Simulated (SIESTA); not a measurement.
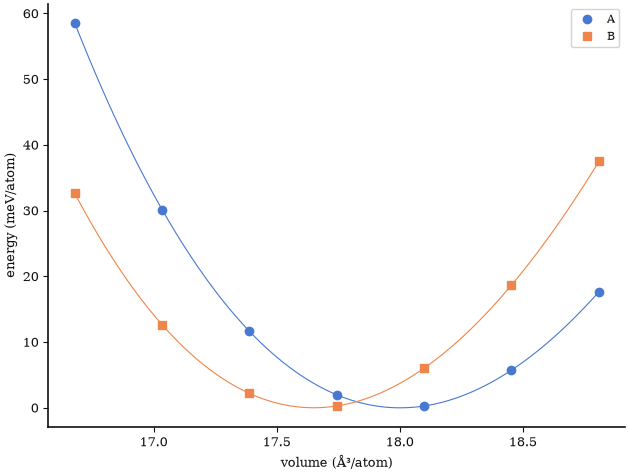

The figure compares two calculations of the energy against volume, each curve from its own zero. The first is for WS₂, space group R3m (No. 160).

The cell holds 3 atoms.

How it was computed, with SIESTA 5.4.2: DFT in numerical atomic orbitals with pseudopotentials, no spin polarisation; energies at scaled volumes of the given cell, shape and fractions fixed, counted from the fit's minimum, third-order Birch-Murnaghan fit. Level: PBEsol.

```tsv
setting	value
k mesh	10×10×10
occupations	Fermi–Dirac
smearing width	0.05 eV
potentials	PseudoDojo 0.4 standard, converted to PSML, two zetas on semicore shells
program settings	basis DZP, mesh cutoff 800 Ry
```

In the second, the level changes from PBEsol to LDA.

Which of A and B is the second calculation, and what did the change do?

B. The equilibrium volume falls from 18.00 to 17.65 Å³/atom (−1.9 %) and the bulk modulus rises from 169 to 177 GPa (+4.7 %).

For both, limits of the calculation: mulliken charges of long orbitals; short basis over semicore shells; the atomic fractions, and in a volume scan the shape, are frozen while scaling, which makes layered, chain and framework solids too stiff.

V0 and the bulk modulus come from third-order Birch–Murnaghan fits.

Wall times with 3 atoms in the input, where recorded: PBEsol single point (7 runs), 2.9 to 3.4 min each; LDA single point (6 runs), 3.3 to 3.7 min each; PBEsol equation of state, 22 min; LDA equation of state, 25 min. They ran on one thread of Arm Neoverse V1 or Arm Neoverse V2. Each time covers all that its run computed. The hosts were shared with other jobs, which can slow a run.
